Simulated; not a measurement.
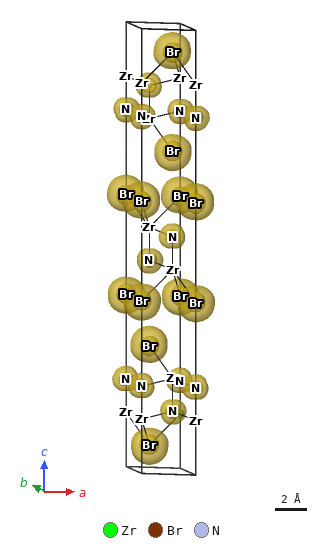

The picture shows: ZrBrN. Isosurface of the ELF at 0.75 (yellow), seen slightly off an axis. Core shells and regions of very low density are left out. Sticks mark near contacts.

Space group R-3m; a structure from a database of computed crystals, not necessarily the ambient phase.

Theory: DFT PBE+D3(BJ), scalar-relativistic, plane waves, PAW.

In a PAW calculation such maps are meaningful between the atoms, not at the nuclei.

**What do the ELF domains correspond to?**

The ELF exceeds this value in six regions wrapped around Br (the valence shell of each) and six regions wrapped around N (the valence shell of each), counted in one cell of 18 atoms. Any copies at cell faces, edges or corners count once.

Values along the shortest contacts:
Zr–N (2.14 Å): the ELF peaks at about 0.85 in the valence shell of N, 0.6 Å from its nucleus, and drops to about 0.25 between the two atoms (no shared electron pair shows on this line). Zr–Br (2.88 Å): the ELF is about 0.35 at the midpoint.

**Does the calculation give a band gap?**

It is gapped, with a Kohn–Sham gap of 1.4 eV on the k-point mesh (the band edges may lie off the mesh, which would make the gap smaller).

Cost: the PBE+D3(BJ) cell relaxation behind this (6 atoms in its input) took 15 s of wall time on 2 threads of Intel Xeon Platinum 8488C (Sapphire Rapids), with a peak memory of 0.52 GiB. Launch command: `dft run input.yaml --threads 2 --pin off --max-ram 5120MiB --backend cpu --events-out ev --progress --plain --runs-dir out`. The host was shared, so the time is rough. The program was a development build.
